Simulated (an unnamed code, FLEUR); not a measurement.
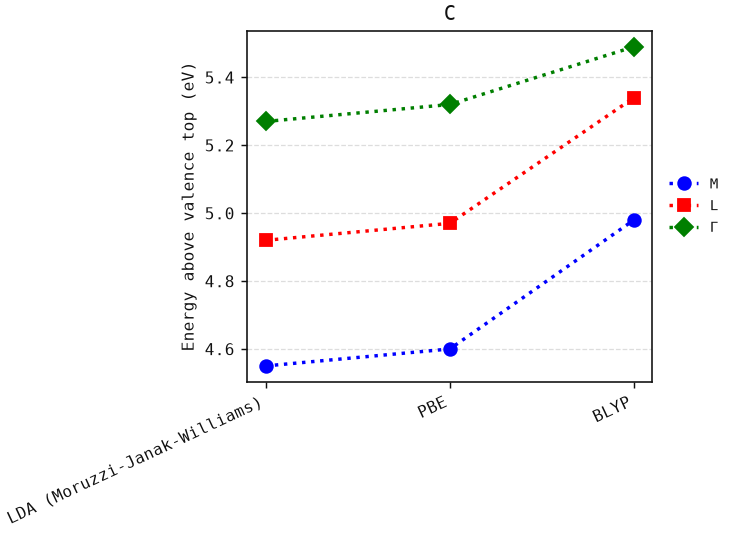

Lowest conduction level at each named k point, counted from the valence-band top at Γ, by several methods on one cell of C, space group P6_3/mmc, 8 atoms in the cell, volume scaled by a factor 0.94; a = 2.471 Å, c = 8.069 Å (hexagonal axes). All runs are without spin-orbit coupling and carry no moments. The cell is at 33 GPa in PBE. In some of the methods the smallest gap lies off these points.

| method | program | M (eV) | L (eV) | Γ (eV) |
| --- | --- | --- | --- | --- |
| LDA (Moruzzi-Janak-Williams) | FLEUR | 4.55 | 4.92 | 5.27 |
| PBE | unnamed code | 4.60 | 4.97 | 5.32 |
| BLYP | unnamed code | 4.98 | 5.34 | 5.49 |

Question: What does r2SCAN give? It was run as: r2SCAN with D4 dispersion, unnamed-code PAW, 12×12×4 k mesh, 500 eV cutoff, Fermi-Dirac smearing of 0.05 eV (unnamed code).

Answer: r2SCAN gives 4.84 eV at M, 5.23 eV at L and 5.59 eV at Γ, which is +0.24 eV from PBE at M.

Question: Does r2SCAN shift these levels rigidly from PBE?

Answer: The shifts are +0.24 eV at M, +0.26 eV at L and +0.27 eV at Γ, and at points that aren't plotted +0.31 eV (A), +0.41 eV (K) and +0.33 eV (H): over the named points that both runs hold, a spread of 0.17 eV on a mean of 0.30 eV, so one shift doesn't describe them.

Question: How do the methods rank at M?

Answer: From low to high: LDA (Moruzzi-Janak-Williams) 4.55, PBE 4.60, r2SCAN 4.84, BLYP 4.98 eV. Too close to rank are LDA (Moruzzi-Janak-Williams) against PBE (different programs, potentials and cutoffs).

Settings. LDA (Moruzzi-Janak-Williams): all-electron, 12×12×4 k mesh, Fermi-Dirac smearing of 0.05 eV (FLEUR). PBE: unnamed-code PAW, 12×12×4 k mesh, 420 eV cutoff, Fermi-Dirac smearing of 0.05 eV (unnamed code). BLYP: BLYP with D4 dispersion, unnamed-code PAW, 12×12×4 k mesh, 420 eV cutoff, Fermi-Dirac smearing of 0.05 eV (unnamed code).

These are four of the 17 methods that were run on this cell. The runs come from different programs, which adds differences of its own. LDA, GGA and most meta-GGA functionals understate gaps. This is a hexagonal form of diamond, not graphite. r2SCAN and BLYP: the PAW data sets were made with another functional. Over all k points computed the smallest gap is 4.57 eV in PBE, 4.80 eV in r2SCAN and 4.92 eV in BLYP, from the valence top at Γ to the conduction bottom at (0, 0.417, 0) in reduced coordinates.

Wall-clock times with 8 atoms in the input: PBE single point in the unnamed code, 0.93 s on 4 threads; BLYP+D4 single point in the unnamed code, 3.3 s on 2 threads; r2SCAN+D4 single point in the unnamed code, 4.9 s on 2 threads. They ran on AMD EPYC 7R43 (Zen 3) or Arm Neoverse V1. Each time covers all that its run computed. The hosts were shared, and the unnamed code was a development build.
